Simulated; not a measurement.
Cell and atoms:

```
Te
1.0
     2.97464    0.00000    0.00000
    -1.48732    2.57611    0.00000
     0.00000    0.00000    7.29343
Te
3
Direct
  0.00000 0.00000 0.00000
  0.33333 0.66667 0.33333
  0.66667 0.33333 0.66667
```

Give a crystallographic description of this input.

The element is tellurium. Within 0.01 Å the space group is Fm-3m (No. 225), face-centred cubic: face-centred cubic (Cu type). The cell holds three atoms. Each Te atom is coordinated by twelve Te in a cuboctahedral arrangement at 2.97 Å. The bonds build a three-dimensional framework.

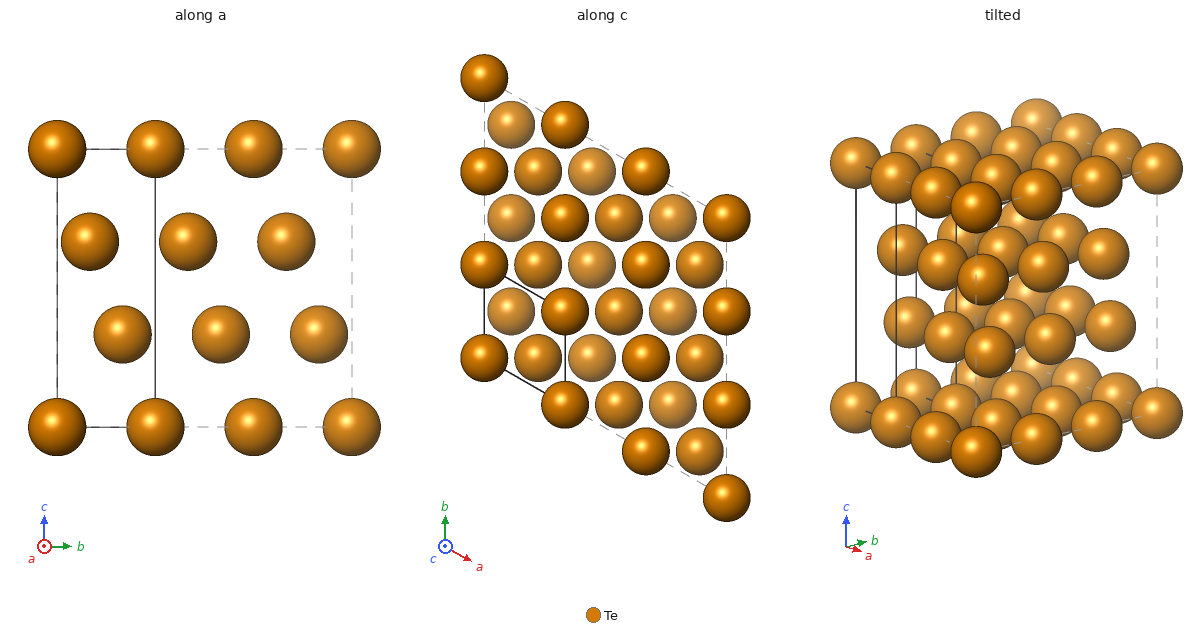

View along the a axis, along the c axis and slightly off an axis, drawn as a spheres-only model. A block of 3×3×1 cells is shown, with one unit cell in solid outline.

The structure was taken from a structure as deposited in the Crystallography Open Database. It was relaxed with the program, DFT PBE, scalar-relativistic, plane waves, PAW under a constraint or pressure on the cell, so some stress remains.

At this level of theory the run's own cell isn't at rest (compressed, at 60 GPa), so its distances can differ from those at equilibrium, the more so the softer the solid.

Timing: the run behind this (3 atoms in its input) took 2.6 min of wall time on one thread of Arm Neoverse V1, with a peak memory of 0.54 GiB. Command: `dft run input.yaml --threads 1 --pin off --max-ram 2560MiB --backend cpu --events-out ev --progress --plain --runs-dir out`. The host was shared with other jobs. The program was a development build.
